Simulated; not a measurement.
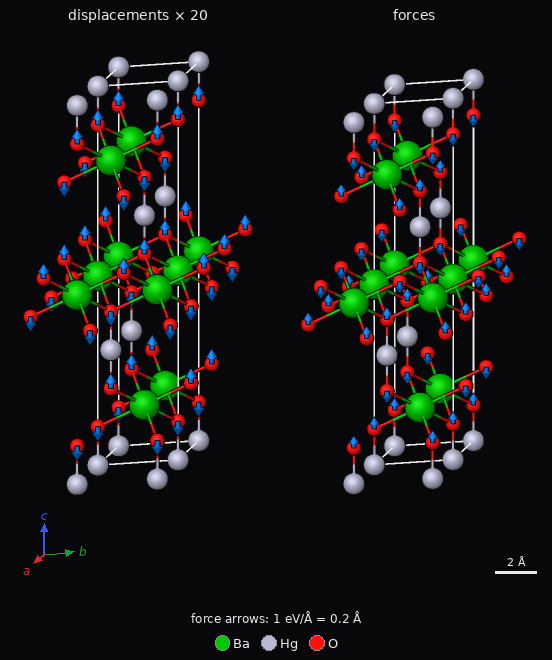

Left: a symmetric starting cell of BaHgO₂, with blue arrows for the displacements applied to it (without the part that the change of the cell carries along). Right: the displaced structure with the computed forces. Besides, the cell is strained by −4.6 % along c and −1.6 % across it (volume −7.8 %). The picture is a ball-and-stick view of the conventional cell (3 times the calculation's cell), repeated 2 × 1 × 1 with one cell outlined, seen slightly off an axis. Lengths and directions refer to the drawn axes.

Level of theory: DFT PBE, scalar-relativistic, plane waves, PAW. Settings: plane-wave cutoff 420 eV; k-point mesh 9 × 9 × 9; occupations gaussian; smearing width 0.02 eV; no spin polarisation.

Q: Where do the forces point?

A: The O atoms are displaced by 0.04 Å relative to the cell. No relaxation follows. The starting cell wasn't computed here and needn't be at equilibrium, so the pressure needn't be due to the change alone. The pressure is 10.2 GPa (not all of it need come from the change, since the unchanged cell can be under pressure at this level too). The principal stresses (compression positive) are 25.6 GPa along c and 2.5 GPa across it. The largest forces, 3.3 eV/Å, act on 2 O atoms of the calculation's cell. The forces point straight back along the displacements (cosine −1.00). Near-neighbour distances before and after: Hg–O 1.982 → 1.850 Å, Ba–O 2.717 → 2.673 Å. The space group stays R-3m (No. 166).

Run time: the PBE single point behind this (4 atoms in its input) took 26 s of wall time on one thread (processor not recorded). The command was `dft run input.yaml --threads 1 --pin off --max-ram 1331MiB --backend cpu --events-out ev --progress --plain --runs-dir out`. The program was a development build.
